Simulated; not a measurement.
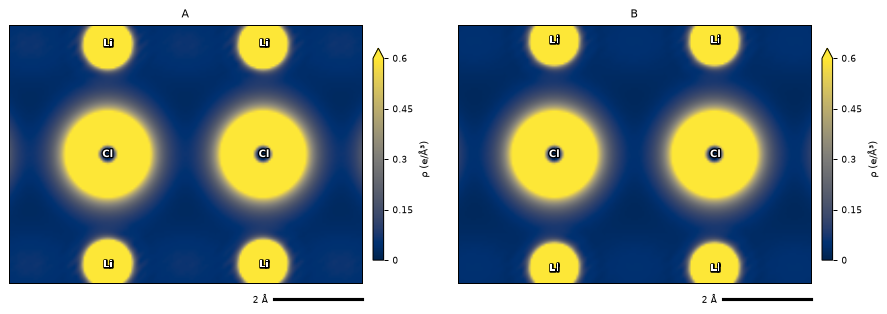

LiCl. The valence pseudo-density of two cells that differ in size, on the (011̄) plane of each (indices in the axes of the calculation cell), at one length scale and on one colour scale: B has 17.6 Å³ an atom and A 16.1.

Theory: DFT PBE, scalar-relativistic, plane waves, PAW.

Core electrons are frozen (PAW), and the valence fields are smoothed inside the atomic spheres.

The larger cell:

```
Li Cl
1.0
     0.00000    2.60063    2.60063
     2.60063    0.00000    2.60063
     2.60063    2.60063    0.00000
Li Cl
1 1
Cartesian
  0.0000 0.0000 0.0000
  2.6006 2.6006 2.6006
```

The smaller cell: a = 3.567 Å, b = 3.567 Å, c = 3.567 Å, α = 60.00°, β = 60.00°, γ = 60.00°.

Q: What does the compression do to the bonding and the properties?

A: From the larger cell to the smaller, the shortest Li–Cl contact goes from 2.60 to 2.52 Å, and the density at its midpoint from 0.2 to 0.23 e/Å³; the pressure goes from −0.9 to 2.3 GPa; the Kohn–Sham gap goes from 6.1 eV to 6.6 eV.

Of two timed runs behind this (PBE single point; inputs of 2 atoms), the shorter took 0.75 s of wall time and the longer 0.92 s, on one thread of Arm Neoverse V2. The hosts were shared with other jobs. The program was a development build.
